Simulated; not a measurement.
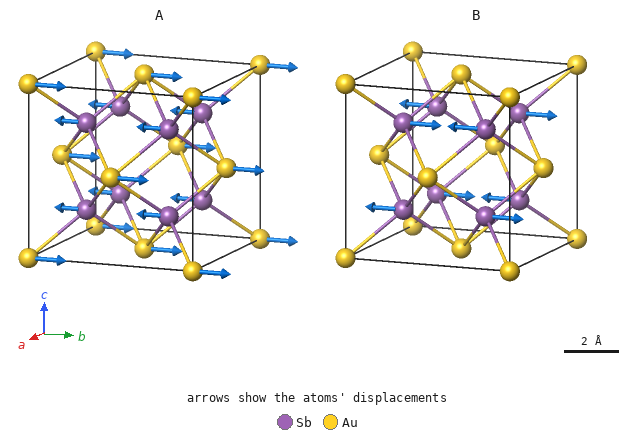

Modes of crystalline Sb2Au at 0.98 times its rest volume, space group Fm-3m (No. 225), at the zone centre (one member of each degenerate set). Displacements are drawn as blue arrows; their common scale and sign are arbitrary. A ball-and-stick model of the conventional cell (4 times the calculation's cell), seen slightly off an axis. Lengths and directions refer to the drawn axes.

All numbers below come from DFT LDA, scalar-relativistic, plane waves, PAW.

The frequencies depend somewhat on the k-mesh and the smearing.

Give the symmetry species and the selection rules of each.

Answer. A is T₁u, infrared-active by symmetry (93 cm⁻¹). B is T₂g, Raman-active by symmetry (113 cm⁻¹). The crystal has a centre of inversion, so no mode is both. In a metal the free carriers screen the infrared response.

The LDA phonon run behind this needed 1.9 min of wall time on one thread of Arm Neoverse V1, with a peak memory of 1.2 GiB. The host was shared, and the program was a development build.
